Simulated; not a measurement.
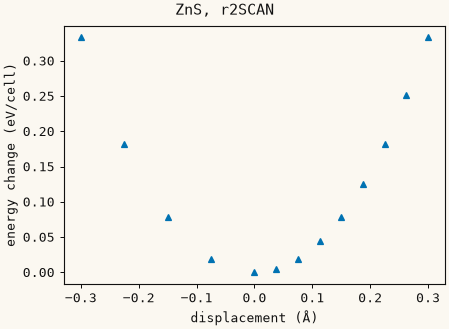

The plot gives the computed energy change against displacement for ZnS, space group F-43m (No. 216).

The given structure:
```
CELL_PARAMETERS angstrom
5.38903 0.00000 0.00000
0.00000 -5.38903 0.00000
0.00000 0.00000 -5.38903
ATOMIC_POSITIONS crystal
Zn 0.00000 0.00000 0.00000
Zn 0.50000 0.50000 0.00000
Zn 0.50000 0.00000 0.50000
Zn 0.00000 0.50000 0.50000
S 0.75000 0.75000 0.75000
S 0.25000 0.25000 0.75000
S 0.25000 0.75000 0.25000
S 0.75000 0.25000 0.25000
```

How it was computed, with an electronic-structure code: one atom of a crystal moved along a line, all else fixed, by plane-wave density functional theory with PAW datasets, free energies less that of the undisturbed cell, pressure positive in compression; scalar-relativistic. Level: r2SCAN, no spin polarisation.

wave cutoff 500 eV; k mesh 4×4×4; occupations Gaussian; smearing width 0.05 eV; k shift (0, 0, 0) (mesh steps); start relaxed; moved atom 1; direction (0.7071, −0.7071, 0) (Cartesian unit vector).

The points at displacement −0.225, −0.075, 0.15 and 0.3 follow from computed ones by symmetry.

From this curve and the settings, what does the calculation give for the force along the direction (sum over moved atoms), pressure and gap on the k mesh at the same points?

The force along the direction (sum over moved atoms) falls from 2.37 eV/Å at displacement −0.3000 Å to −2.37 eV/Å at 0.3000 Å, and changes sign near 0.000 Å. The pressure goes from 0.869 GPa at displacement −0.3000 Å to 0.869 GPa at 0.3000 Å, not monotonically, with a low of 0.003 GPa at 0.0000 Å. The gap on the k mesh stays open and runs from 2.582 eV at displacement −0.3000 Å to 2.582 eV at 0.3000 Å, with its largest value, 2.703 eV, at 0.0000 Å.

```json
{"displacement (Å)": "-0.3000", "force along the direction (sum over moved atoms) (eV/Å)": "2.37", "pressure (GPa)": "0.869", "gap on the k mesh (eV)": "2.582"}
{"displacement (Å)": "-0.2250", "force along the direction (sum over moved atoms) (eV/Å)": "1.68", "pressure (GPa)": "0.482", "gap on the k mesh (eV)": "2.628"}
{"displacement (Å)": "-0.1500", "force along the direction (sum over moved atoms) (eV/Å)": "1.07", "pressure (GPa)": "0.213", "gap on the k mesh (eV)": "2.660"}
{"displacement (Å)": "-0.0750", "force along the direction (sum over moved atoms) (eV/Å)": "0.52", "pressure (GPa)": "0.055", "gap on the k mesh (eV)": "2.685"}
{"displacement (Å)": "0.0000", "force along the direction (sum over moved atoms) (eV/Å)": "0.00", "pressure (GPa)": "0.003", "gap on the k mesh (eV)": "2.703"}
{"displacement (Å)": "0.0375", "force along the direction (sum over moved atoms) (eV/Å)": "-0.26", "pressure (GPa)": "0.016", "gap on the k mesh (eV)": "2.694"}
{"displacement (Å)": "0.0750", "force along the direction (sum over moved atoms) (eV/Å)": "-0.52", "pressure (GPa)": "0.055", "gap on the k mesh (eV)": "2.685"}
{"displacement (Å)": "0.1125", "force along the direction (sum over moved atoms) (eV/Å)": "-0.79", "pressure (GPa)": "0.121", "gap on the k mesh (eV)": "2.673"}
{"displacement (Å)": "0.1500", "force along the direction (sum over moved atoms) (eV/Å)": "-1.07", "pressure (GPa)": "0.213", "gap on the k mesh (eV)": "2.660"}
{"displacement (Å)": "0.1875", "force along the direction (sum over moved atoms) (eV/Å)": "-1.37", "pressure (GPa)": "0.334", "gap on the k mesh (eV)": "2.645"}
{"displacement (Å)": "0.2250", "force along the direction (sum over moved atoms) (eV/Å)": "-1.68", "pressure (GPa)": "0.482", "gap on the k mesh (eV)": "2.628"}
{"displacement (Å)": "0.2625", "force along the direction (sum over moved atoms) (eV/Å)": "-2.01", "pressure (GPa)": "0.661", "gap on the k mesh (eV)": "2.607"}
{"displacement (Å)": "0.3000", "force along the direction (sum over moved atoms) (eV/Å)": "-2.37", "pressure (GPa)": "0.869", "gap on the k mesh (eV)": "2.582"}
```

Time and hardware: 9 of the runs behind this (r2SCAN single point; inputs of 8 atoms) took 16 to 41 s of wall time each (median 34 s), on one thread of Intel Xeon at 2.7 GHz. Launch command: `dft run input.yaml --threads 1 --pin off --max-ram 2560MiB --backend cpu --events-out ev --progress --plain --runs-dir out`. The hosts were shared, and the program was a development build.
